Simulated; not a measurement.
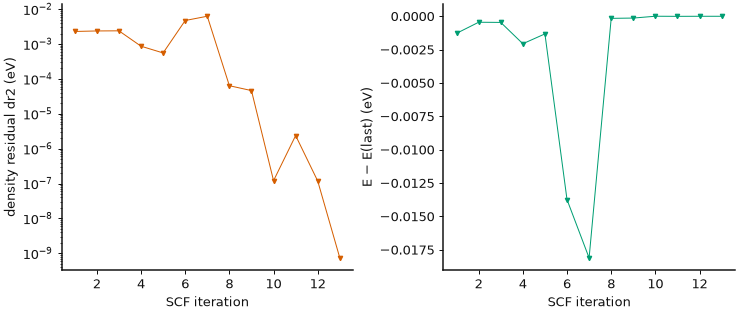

The plot shows the SCF iterations of a calculation: density residual dr2, Harris–Foulkes energy less its last value. The starting density is a sum of atomic densities corrected by a trained network.

Ge (2 atoms in the cell), run with an electronic-structure code.

```
crystal:
  lattice:
    - [0.0, 2.9958575775, 2.5464789409]
    - [2.9958575775, 0.0, 2.5464789409]
    - [2.9958575775, 2.9958575775, 0.0]
  atoms:
    - { symbol: Ge, position: [0.5, 0.5, 0.5] }
    - { symbol: Ge, position: [0.75, 0.75, 0.75] }
basis:
  ecutwfc: 420
kpoints:
  mp_grid: { grid: [20, 20, 20] }
hamiltonian:
  xc: pbesol
scf:
  occupations: { method: gaussian, width: 0.15 }
  mixing: { algorithm: anderson, beta: 0.05 }
output:
  forces: true
  eigenvalues: true
  stress: true
```

Run as:
```bash
dft run input.yaml --threads 1 --pin off --max-ram 2560MiB --backend cpu --events-out ev --progress --plain --runs-dir out
```

Question: Did the calculation converge?

Answer: It converged, after 13 iterations. The residual falls unevenly and jumps up by a factor of two or more twice on the way down, most sharply at step 11 (by a factor of about 20).

The run behind this (2 atoms in its input) took 38 s of wall time on one thread of Arm Neoverse V2, with a peak memory of 0.64 GiB. The host was shared with other jobs. The program was a development build.
